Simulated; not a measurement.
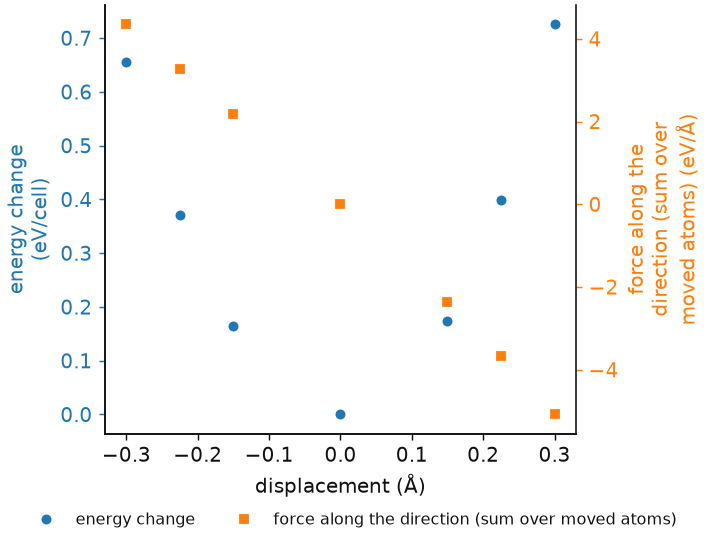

Plotted: energy change and force along the direction (sum over moved atoms) against displacement for Al₃GaN₄, space group Pm (No. 6).

The given structure:
```yaml
crystal:
  lattice:
    - [5.08300, 0.00000, -0.00018]
    - [0.00000, 3.15106, 0.00000]
    - [-0.00358, 0.00000, 5.45540]
  atoms:
    - { symbol: Al, position: [0.50017, 0.50000, 0.16730] }
    - { symbol: Al, position: [0.00065, 0.50000, 0.83503] }
    - { symbol: Al, position: [0.00094, 0.00000, 0.33148] }
    - { symbol: Ga, position: [0.49941, 0.00000, 0.66622] }
    - { symbol: N, position: [0.11010, 0.00000, 0.66627] }
    - { symbol: N, position: [0.12283, 0.50000, 0.16717] }
    - { symbol: N, position: [0.62584, 0.50000, 0.84123] }
    - { symbol: N, position: [0.62366, 0.00000, 0.32529] }
```

How it was computed, with an electronic-structure code: all atoms of one element of a crystal moved along a line, all else fixed, by plane-wave density functional theory with PAW datasets, free energies less that of the undisturbed cell; scalar-relativistic. Level: PBE, no spin polarisation.

```csv
setting,value
wave cutoff,420 eV
k mesh,6×8×4
occupations,Gaussian
smearing width,0.05 eV
k shift,"(0, 0, 0) (mesh steps)"
start,relaxed
moved element,Ga
direction,"(0.7071, -0.7071, 0) (Cartesian unit vector)"
```

The points at displacement −0.0750 Å, 0.0750 Å and 0.2625 Å are left out of the plot. What values does the calculation give there?

```csv
displacement (Å),energy change (eV/cell),force along the direction (sum over moved atoms) (eV/Å)
-0.0750,0.0417,1.11
0.0750,0.0427,-1.15
0.2625,0.5490,-4.36
```

Timing: 10 of the runs behind this (PBE single point; inputs of 8 atoms) took 11 to 20 s of wall time each (median 12 s), on 2 threads of Intel Xeon at 2.7 GHz. Launch command: `dft run input.yaml --threads 2 --pin off --max-ram 5120MiB --backend cpu --events-out ev --progress --plain --runs-dir out`. The hosts were shared with other jobs. The program was a development build.
